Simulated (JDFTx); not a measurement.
**Band-structure run of TiO₂**

System: TiO₂ (I4₁/amd, 6 atoms in the cell).
Method: Kohn-Sham DFT of a periodic cell, LDA, PseudoDojo-SR-LDA-0.4.1-standard, no spin polarisation (JDFTx 1.7.0 (patched build)).

The structure derives from an entry of the Crystallography Open Database.

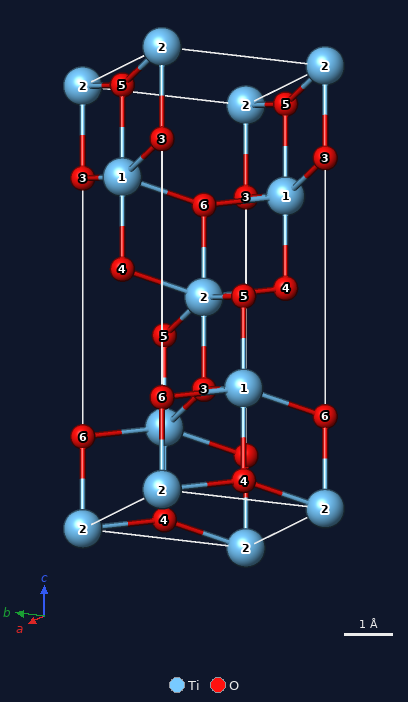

Figure 1. The structure as given in the input (ball-and-stick view of the cell 2 times as large as that of the calculation, set on its symmetry axes, seen at an oblique angle; atoms are numbered from 1 in the order of the input). An atom can appear more than once, as a periodic image.

### Results in brief

| quantity | value |
| --- | --- |
| outcome | converged |
| space group (tolerance 0.01 Å) | I4₁/amd (141) |
| electrons treated | 48 |
| gap on the band path | 2.04 eV |
| hardware | 1 thread of Intel Xeon @ 2.50GHz (Skylake/Cascade Lake), 32 GiB of memory available, shared host |
| wall time | 3.1 min |
| peak memory | 0.29 GiB |

### Remarks

Points of doubt noted for this run: coarse mesh.

### Input file
```
lattice \
   -3.5755508004     3.5755508004     3.5755508004 \
    3.5755508004    -3.5755508004     3.5755508004 \
    8.9899940927     8.9899940927    -8.9899940927
coords-type Cartesian
ion Ti     0.0000000000     3.5755508004     4.4949970463 1
ion Ti     0.0000000000     0.0000000000     0.0000000000 1
ion O      0.0000000000     0.0000000000    14.2383526440 1
ion O      0.0000000000     3.5755508004     0.7533615050 1
ion O      0.0000000000     3.5755508004     8.2366325877 1
ion O      0.0000000000     0.0000000000     3.7416355414 1

ion-species pseudo/Ti.upf
ion-species pseudo/O.upf
elec-cutoff 42 336
elec-ex-corr lda-PW
elec-smearing Fermi 0.0018374661
elec-n-bands 32
electronic-minimize nIterations 30 energyDiffThreshold 1e-06
davidson-band-ratio 1.3
forces-output-coords Cartesian
include path.kpoints
symmetries none
fix-electron-density run.$VAR

dump-name bands.$VAR
dump End Ecomponents EigStats BandEigs Kpoints Forces
```

### File path.kpoints
```
kpoint +0.0000000000 +0.0000000000 +0.0000000000 0.020000000000
kpoint -0.0714285714 +0.0714285714 +0.0000000000 0.020000000000
kpoint -0.1428571429 +0.1428571429 +0.0000000000 0.020000000000
kpoint -0.2142857143 +0.2142857143 +0.0000000000 0.020000000000
kpoint -0.2857142857 +0.2857142857 +0.0000000000 0.020000000000
kpoint -0.3571428571 +0.3571428571 +0.0000000000 0.020000000000
kpoint -0.4285714286 +0.4285714286 +0.0000000000 0.020000000000
kpoint -0.5000000000 +0.5000000000 +0.0000000000 0.020000000000
kpoint -0.5000000000 +0.5000000000 -0.0790928267 0.020000000000
kpoint -0.4473866033 +0.4473866033 -0.1317062234 0.020000000000
kpoint -0.3947732067 +0.3947732067 -0.1843196200 0.020000000000
kpoint -0.3421598100 +0.3421598100 -0.2369330167 0.020000000000
kpoint -0.2895464134 +0.2895464134 -0.2895464134 0.020000000000
kpoint -0.2412886778 +0.2412886778 -0.2412886778 0.020000000000
kpoint -0.1930309422 +0.1930309422 -0.1930309422 0.020000000000
kpoint -0.1447732067 +0.1447732067 -0.1447732067 0.020000000000
kpoint -0.0965154711 +0.0965154711 -0.0965154711 0.020000000000
kpoint -0.0482577356 +0.0482577356 -0.0482577356 0.020000000000
kpoint +0.0000000000 +0.0000000000 +0.0000000000 0.020000000000
kpoint +0.1250000000 +0.1250000000 -0.1250000000 0.020000000000
kpoint +0.2500000000 +0.2500000000 -0.2500000000 0.020000000000
kpoint +0.3750000000 +0.3750000000 -0.3750000000 0.020000000000
kpoint +0.5000000000 +0.5000000000 -0.5000000000 0.020000000000
kpoint +0.4473866033 +0.5526133967 -0.5526133967 0.020000000000
kpoint +0.3947732067 +0.6052267933 -0.6052267933 0.020000000000
kpoint +0.3421598100 +0.6578401900 -0.6578401900 0.020000000000
kpoint +0.2895464134 +0.7104535866 -0.7104535866 0.020000000000
kpoint +0.1447732067 +0.6052267933 -0.6052267933 0.020000000000
kpoint +0.0000000000 +0.5000000000 -0.5000000000 0.020000000000
kpoint -0.0416666667 +0.5416666667 -0.4583333333 0.020000000000
kpoint -0.0833333333 +0.5833333333 -0.4166666667 0.020000000000
kpoint -0.1250000000 +0.6250000000 -0.3750000000 0.020000000000
kpoint -0.1666666667 +0.6666666667 -0.3333333333 0.020000000000
kpoint -0.2083333333 +0.7083333333 -0.2916666667 0.020000000000
kpoint -0.2500000000 +0.7500000000 -0.2500000000 0.020000000000
kpoint -0.1403023911 +0.8069690578 -0.3333333333 0.020000000000
kpoint -0.0306047822 +0.8639381155 -0.4166666667 0.020000000000
kpoint +0.0790928267 +0.9209071733 -0.5000000000 0.020000000000
kpoint +0.1258602904 +0.8741397096 -0.5000000000 0.020000000000
kpoint +0.1726277541 +0.8273722459 -0.5000000000 0.020000000000
kpoint +0.2193952178 +0.7806047822 -0.5000000000 0.020000000000
kpoint +0.2661626815 +0.7338373185 -0.5000000000 0.020000000000
kpoint +0.3129301452 +0.6870698548 -0.5000000000 0.020000000000
kpoint +0.3596976089 +0.6403023911 -0.5000000000 0.020000000000
kpoint +0.4064650726 +0.5935349274 -0.5000000000 0.020000000000
kpoint +0.4532325363 +0.5467674637 -0.5000000000 0.020000000000
kpoint +0.5000000000 +0.5000000000 -0.5000000000 0.020000000000
kpoint -0.5000000000 +0.5000000000 +0.0000000000 0.020000000000
kpoint -0.3750000000 +0.6250000000 -0.1250000000 0.020000000000
kpoint -0.2500000000 +0.7500000000 -0.2500000000 0.020000000000
```

Command:
```bash
jdftx -c 1 -i bands.in -o bands.out
```

### The program's output
```
*************** JDFTx 1.7.0 (patched build) ***************

Input parsed successfully to the following command list (including defaults):
[... the input with its defaults ...]

---------- Initializing the Grid ----------
R =
[     -3.57555      3.57555      3.57555  ]
[      3.57555     -3.57555      3.57555  ]
[      8.98999      8.98999     -8.98999  ]
unit cell volume = 459.733
G =
[ -1.28785e-18   0.878632   0.349454  ]
[   0.878632 -1.28785e-18   0.349454  ]
[   0.878632   0.878632 -5.61732e-20  ]
Minimum fftbox size, Smin = [  88  88  88  ]
Chosen fftbox size, S = [  90  90  90  ]

---------- Initializing tighter grid for wavefunction operations ----------
R =
[     -3.57555      3.57555      3.57555  ]
[      3.57555     -3.57555      3.57555  ]
[      8.98999      8.98999     -8.98999  ]
unit cell volume = 459.733
G =
[ -1.28785e-18   0.878632   0.349454  ]
[   0.878632 -1.28785e-18   0.349454  ]
[   0.878632   0.878632 -5.61732e-20  ]
Minimum fftbox size, Smin = [  64  64  64  ]
Chosen fftbox size, S = [  64  64  64  ]

---------- Exchange Correlation functional ----------
Initalized Slater LDA exchange.
Initalized Perdew-Wang LDA correlation.

---------- Setting up pseudopotentials ----------
Width of ionic core gaussian charges (only for fluid interactions / plotting) set to 0

Reading pseudopotential file 'pseudo/Ti.upf':
  'Ti' pseudopotential, 'SLA  PW   NOGX NOGC' functional
  Generated using ONCVPSP code by D. R. Hamann
  12 valence electrons, 4 orbitals, 6 projectors, 1001 radial grid points, with lMax = 2
    3S    l: 0   occupation:  2.0   eigenvalue: -2.288285
    3P    l: 1   occupation:  6.0   eigenvalue: -1.425511
    3D    l: 2   occupation:  2.0   eigenvalue: -0.164055
    4S    l: 0   occupation:  2.0   eigenvalue: -0.168820
  Core radius for overlap checks: 1.61 bohrs.

Reading pseudopotential file 'pseudo/O.upf':
  'O' pseudopotential, 'SLA  PW   NOGX NOGC' functional
  Generated using ONCVPSP code by D. R. Hamann
  6 valence electrons, 2 orbitals, 5 projectors, 926 radial grid points, with lMax = 2
    2S    l: 0   occupation:  2.0   eigenvalue: -0.872925
    2P    l: 1   occupation:  4.0   eigenvalue: -0.338004
  Core radius for overlap checks: 1.39 bohrs.

Initialized 2 species with 6 total atoms.

Folded 50 k-points by 1x1x1 to 50 k-points.

---------- Setting up k-points, bands, fillings ----------
No reducable k-points.
Computing the number of bands and number of electrons
Calculating initial fillings.
nElectrons:  48.000000   nBands: 32   nStates: 50

----- Setting up reduced wavefunction bases (one per k-point) -----
average nbasis = 5977.080 , ideal nbasis = 5976.862

---------- Setting up ewald sum ----------
Optimum gaussian width for ewald sums = 2.341065 bohr.
Real space sum over 1573 unit cells with max indices [  5  5  6  ]
Reciprocal space sum over 4913 terms with max indices [  8  8  8  ]

---------- Allocating electronic variables ----------
Reading n from file 'run.n' ... done
Initializing wave functions:  linear combination of atomic orbitals

----------- Band structure minimization -------------
Minimization will be done independently for each quantum number.

---- Minimization of quantum number:     0  [ +0.0000000 +0.0000000 +0.0000000 ]  0.040000000 ----
BandDavidson: Iter:   0  Eband: -0.200640733671806
BandDavidson: Iter:   1  Eband: -0.206347813508578  dEband: -5.707080e-03
BandDavidson: Iter:   2  Eband: -0.207280267657005  dEband: -9.324541e-04
BandDavidson: Iter:   3  Eband: -0.207459172487876  dEband: -1.789048e-04
[... 823 lines of inner loops ...]
BandDavidson: Iter:   8  Eband: -0.210311492807505  dEband: -1.580164e-06
BandDavidson: Iter:   9  Eband: -0.210312445795865  dEband: -9.529884e-07
BandDavidson: Converged (dEband<1.000000e-06)
	FillingsUpdate:  mu: +0.294097521  nElectrons: 48.000000

Dumping 'bands.eigStats' ...
	eMin: -1.792175 at state 18 ( [ +0.000000 +0.000000 +0.000000 ] spin 0 )
	HOMO: +0.256184 at state 6 ( [ -0.428571 +0.428571 +0.000000 ] spin 0 )
	mu  : +0.294098
	LUMO: +0.331085 at state 0 ( [ +0.000000 +0.000000 +0.000000 ] spin 0 )
	eMax: +0.511138 at state 5 ( [ -0.357143 +0.357143 +0.000000 ] spin 0 )
	HOMO-LUMO gap: +0.074901
	Optical gap  : +0.088058 at state 20 ( [ +0.250000 +0.250000 -0.250000 ] spin 0 )
Done!
```
